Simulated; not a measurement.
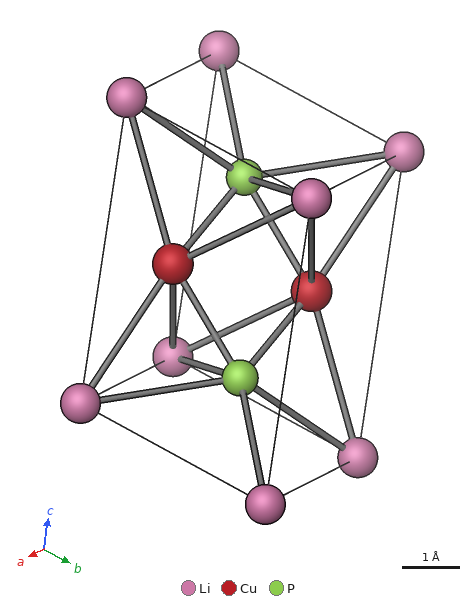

We look at a ball-and-stick model of the crystal slightly off an axis. The lines enclose the cell (the run's own, in a reduced setting); boundary atoms appear with their images.

```yaml
crystal:
  lattice:
    - [3.89946, 0.00000, 0.00000]
    - [0.00000, 3.89946, 0.00000]
    - [-1.94973, -1.94973, 4.76450]
  atoms:
    - { symbol: Li, position: [0.00000, 0.00000, 0.00000] }
    - { symbol: Cu, position: [0.25000, 0.75000, 0.50000] }
    - { symbol: Cu, position: [0.75000, 0.25000, 0.50000] }
    - { symbol: P, position: [0.38672, 0.38672, 0.77345] }
    - { symbol: P, position: [0.61328, 0.61328, 0.22655] }
```

Results below were computed with DFT PBE, scalar-relativistic, plane waves, PAW; the settings were 420 eV cutoff, k-points about 0.16 Å⁻¹ apart, Gaussian smearing of 0.1 eV, no spin polarisation.

Give the Bader charge of each element.

Li +0.89 e; Cu +0.18 e; P -0.63 e.

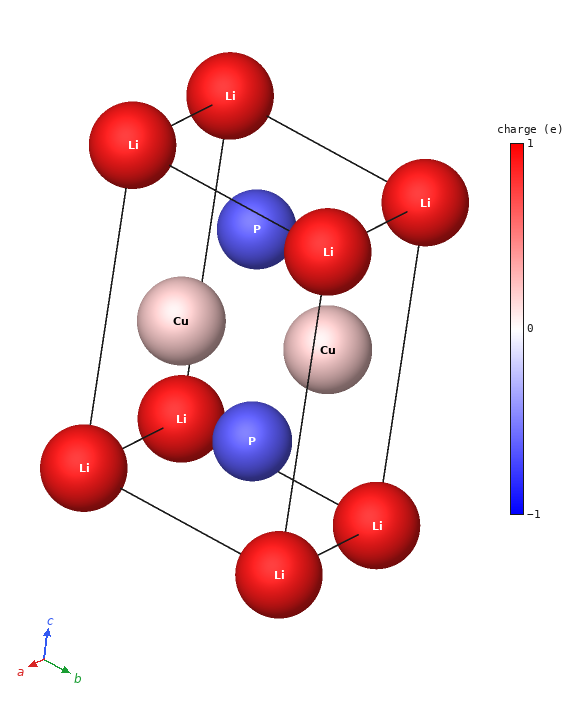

The atoms coloured by those charges.

The initial geometry was a structure as deposited in the Crystallography Open Database. Earlier steps of the study may have refined or changed the cell and positions. An electronic-structure calculation with the program was run on it.

The PBE single point behind this (5 atoms in its input) took 2 min (wall time) on one thread (processor not recorded). The program was a development build.
